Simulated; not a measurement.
**Ge: density, localisation and related maps**

```yaml
crystal:
  lattice:
    - [4.99180, 0.00000, 0.00000]
    - [0.00000, 5.30173, 0.00000]
    - [0.00000, 0.00000, 2.87389]
  atoms:
    - { symbol: Ge, position: [0.00000, 0.75000, 0.06406] }
    - { symbol: Ge, position: [0.50000, 0.25000, 0.56406] }
    - { symbol: Ge, position: [0.00000, 0.25000, 0.93594] }
    - { symbol: Ge, position: [0.50000, 0.75000, 0.43594] }
```

Space group Imma; a cell that goes back to a database of computed crystals (as listed there, or changed since), not necessarily the ambient phase.

Theory: Kohn-Sham DFT of a periodic cell, r2SCAN, built-in PAW.

Core electrons are frozen (PAW), and the valence fields are smoothed inside the atomic spheres.

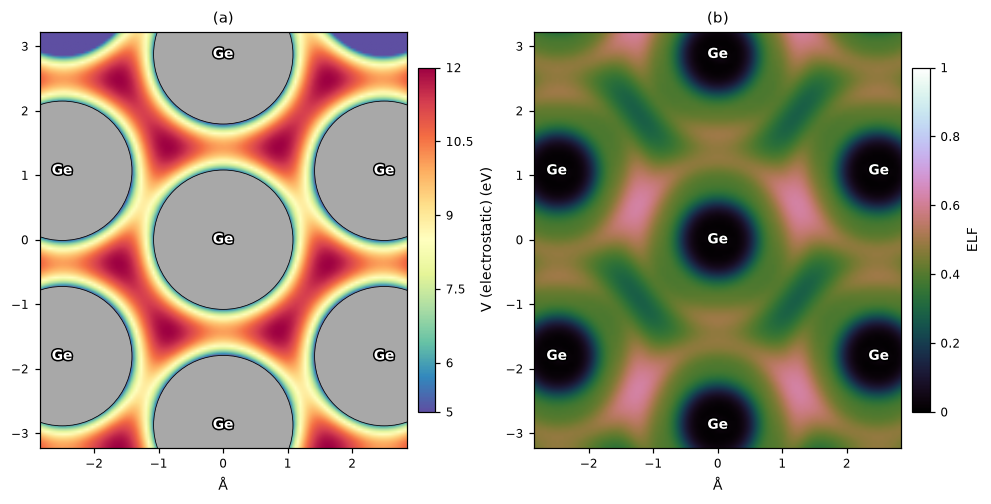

Figure 1. (a) electrostatic potential energy of an electron; (b) electron localisation function on the (010) plane of the conventional cell. Grey discs cover the atomic cores in the potential map.

Q: What do the fields say about this system?

A: The section cuts through Ge sites.
Ge–Ge (2.87 Å): the ELF is about 0.50 at the midpoint.
Outside the cores the potential energy rises away from the atoms and is highest about 1.7 Å from the nearest atoms; its zero is arbitrary.

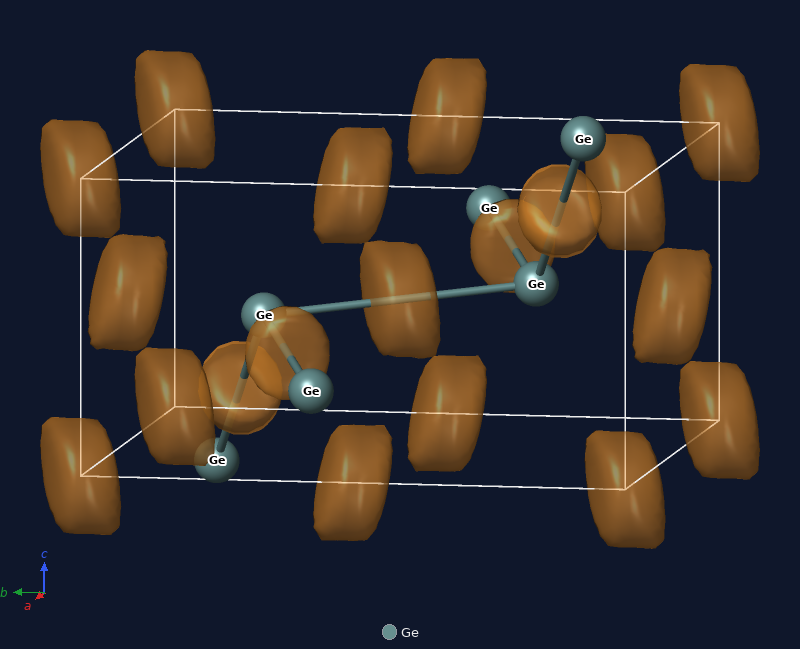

Figure 2. Isosurface of the electron localisation function at 0.55 (orange), seen at an oblique angle. Core shells and regions of very low density are left out. Sticks mark near contacts.

Q: What do the ELF domains correspond to?

A: The surface consists of eight regions between bonded Ge–Ge atoms, counted in one cell of 4 atoms. Regions shared between cells count once. Profiles from the grid: Ge–Ge (2.68 Å): the ELF peaks at about 0.70 between the atoms.

Q: Metal or insulator at this level of theory?

A: It is metallic or semimetallic at this level of theory: no gap opens.

The r2SCAN single point behind this (2 atoms in its input) took 9.2 s on 2 threads of Arm Neoverse V2, with a peak memory of 0.53 GiB. Launch command: `dft run input.yaml --threads 2 --pin off --max-ram 5632MiB --backend cpu --events-out ev --progress --plain --runs-dir out`. The host was shared, so the time is rough. The program was a development build.
